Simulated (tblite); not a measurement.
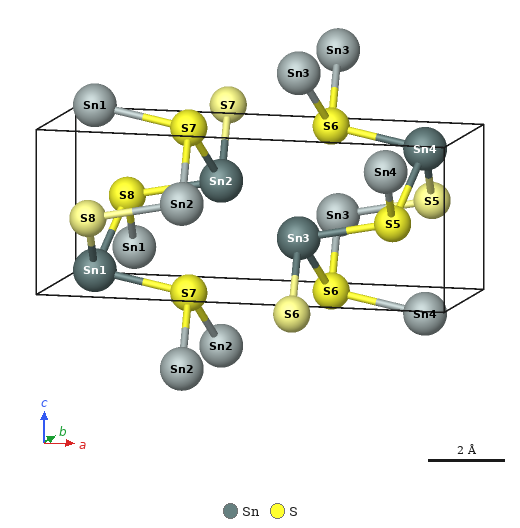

Fig. 1: The input geometry (ball-and-stick view of the cell of the calculation, seen slightly off an axis; neighbours outside the cell are drawn fainter; atoms are numbered from 1 in the order of the input). Near neighbours in the crystal (not all of them lie inside the picture): Sn has 3 S at 2.63 to 2.64 Å; S has 3 Sn at 2.63 to 2.64 Å.

## Run report: SnS, single-point calculation

- system: SnS (Pnma, 8 atoms in the cell)
- method: GFN1-xTB tight binding on a periodic cluster of cells at the zone centre (tblite 0.8.0)

The structure derives from an entry of the Crystallography Open Database. The geometry comes from this level: r2scan-rvv10.

**What the program printed**
```
------------------------------------------------------------
  cycle        total energy    energy error   density error
------------------------------------------------------------
      1     -150.7416952162  -1.5041881E+02   5.3151391E-01
      2     -151.7142913217  -9.7259611E-01   1.7989744E-01
      3     -152.1521547044  -4.3786338E-01   1.0807967E-01
      4     -152.1688082392  -1.6653535E-02   2.7446331E-03
      5     -152.1688163504  -8.1111859E-06   6.4417171E-04
      6     -152.1688165657  -2.1529334E-07   7.3476897E-05
      7     -152.1688168122  -2.4651436E-07   2.5111688E-05
      8     -152.1688168456  -3.3391757E-08   2.5206645E-06
------------------------------------------------------------

 total:                                   2.977 sec
energy_per_cell -690.1207360096055
homo -10.897219661972791
lumo -9.367804624345874
stress [[-12.757534776477405, 1.6255366437045345e-06, -5.259048070712013e-06], [1.625536643701828e-06, -12.71223059251703, 4.773352630305236e-07], [-5.259048070712013e-06, 4.773352630947708e-07, -12.57166981591942]]
charges [0.24542972592773205, 0.24542368323991526, 0.24542442690381405, 0.2454329592886887, -0.2454347728509533, -0.24542865448757822, -0.2454364209911883, -0.24542621757247518]
electrons 40.0
```

This output came from the following input.

**Input file**
```python
import json
from ase import Atoms
from ase.build import make_supercell
from ase.units import Bohr, GPa, Hartree
from tblite.interface import Calculator

atoms = Atoms(['Sn', 'Sn', 'Sn', 'Sn', 'S', 'S', 'S', 'S'],
              cell=[[11.21849, 0.0, 0.0], [0.0, 3.961751, 0.0], [0.0, 0.0, 4.433477]],
              scaled_positions=[[0.119182, 0.25, 0.125811], [0.380818, 0.75, 0.625811], [0.619182, 0.25, 0.374189], [0.880818, 0.75, 0.874189], [0.849499, 0.25, 0.487102], [0.650501, 0.75, 0.987102], [0.349499, 0.25, 0.012898], [0.150501, 0.75, 0.512898]],
              pbc=True)
cluster = make_supercell(atoms, [[1, 0, 0], [0, 3, 0], [0, 0, 2]])
calc = Calculator('GFN1-xTB', cluster.numbers, cluster.positions / Bohr, lattice=cluster.cell[:] / Bohr, periodic=cluster.pbc)
calc.set('temperature', 0.02 / Hartree)
calc.set('max-iter', 150)
res = calc.singlepoint()
levels = res.get('orbital-energies') * Hartree
nv = round(res.get('orbital-occupations').sum() / 2)
cells = len(cluster) // len(atoms)
out = {'energy_per_cell': res.get('energy') * Hartree / cells, 'homo': levels[nv - 1], 'lumo': levels[nv],
       'stress': (-res.get('virial') * Hartree / cluster.get_volume() / GPa).tolist(), 'charges': res.get('charges')[:len(atoms)].tolist(), 'electrons': 2 * nv / cells}
json.dump(out, open('results.json', 'w'))
for key, value in out.items():
    print(key, value)
```

Run as:
```bash
python run.py
```

**Key numbers**

| quantity | value |
| --- | --- |
| outcome | converged |
| space group (tolerance 0.01 Å) | Pnma (62) |
| electrons treated | 40 |
| total energy | −690.1207 eV |
| band gap | 1.53 eV |
| pressure | −12.68 GPa |
| hardware | 1 thread of AMD EPYC (Zen 3), 64 GiB of memory available, shared host |
| wall time | 3.8 s |
| peak memory | 0.11 GiB |
